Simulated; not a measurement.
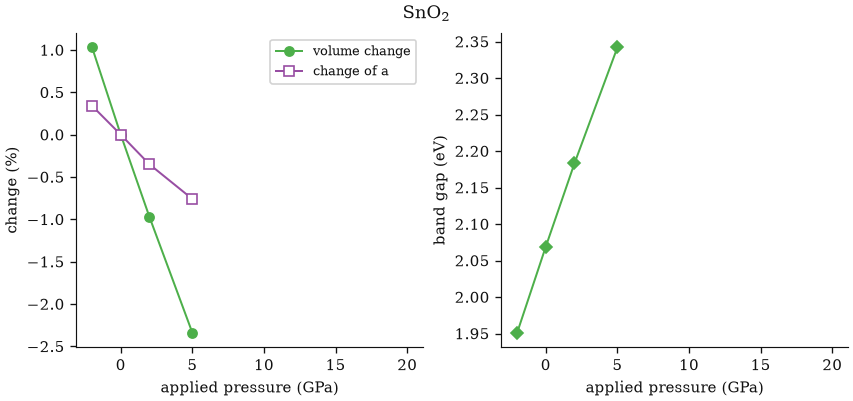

The picture above shows the volume change, band gap and change of a against applied pressure for SnO₂, space group Pbcn (No. 60).

Starting cell:
```cif
data_structure
_symmetry_space_group_name_H-M 'P 1'
_symmetry_Int_Tables_number 1
_cell_length_a 4.7323
_cell_length_b 5.7434
_cell_length_c 5.2381
_cell_angle_alpha 90.000
_cell_angle_beta 90.000
_cell_angle_gamma 90.000
_cell_volume 142.37
loop_
_atom_site_label
_atom_site_type_symbol
_atom_site_fract_x
_atom_site_fract_y
_atom_site_fract_z
_atom_site_occupancy
Sn1 Sn 0.50000 0.66520 0.75000 1
Sn2 Sn 0.00000 0.83480 0.25000 1
Sn3 Sn 0.50000 0.33480 0.25000 1
Sn4 Sn 0.00000 0.16520 0.75000 1
O1 O 0.72980 0.60760 0.07890 1
O2 O 0.22980 0.89240 0.92110 1
O3 O 0.77020 0.89240 0.57890 1
O4 O 0.27020 0.60760 0.42110 1
O5 O 0.72980 0.39240 0.57890 1
O6 O 0.22980 0.10760 0.42110 1
O7 O 0.77020 0.10760 0.07890 1
O8 O 0.27020 0.39240 0.92110 1
```

Computed with an electronic-structure code: volume, enthalpy and cell of a crystal along a series of hydrostatic pressures at zero temperature, keeping its symmetry; changes are against the given cell; the k mesh follows the cell and the gap; plane waves with PAW datasets, Γ-centred k mesh. Level: r2SCAN, no spin polarisation.

| setting | value |
| --- | --- |
| wave cutoff | 500 eV |
| occupations | Gaussian |
| k mesh at zero pressure | 6×6×6 |
| smearing width at zero pressure | 0.02 eV |

The points at applied pressure 10 GPa and 20 GPa are left out of the plot. What values does the calculation give there?

```
applied pressure (GPa)  volume change (%)  band gap (eV)  change of a (%)
                    10              -4.44          2.577            -1.39
                    20              -8.12          2.990            -2.30
```

Run times: 6 timed runs behind this (inputs of 12 atoms) took 2.3 to 3.3 min of wall time each (median 3.1 min), on 2 threads of Arm Neoverse V2 or Intel Xeon Platinum 8259CL (Skylake/Cascade Lake). Among them: r2SCAN cell relaxation, 2.9 min. Launch command: `dft run input.yaml --threads 2 --pin off --max-ram 5120MiB --backend cpu --events-out ev --progress --plain --runs-dir out`. The hosts were shared, so the times are rough. The program was a development build.
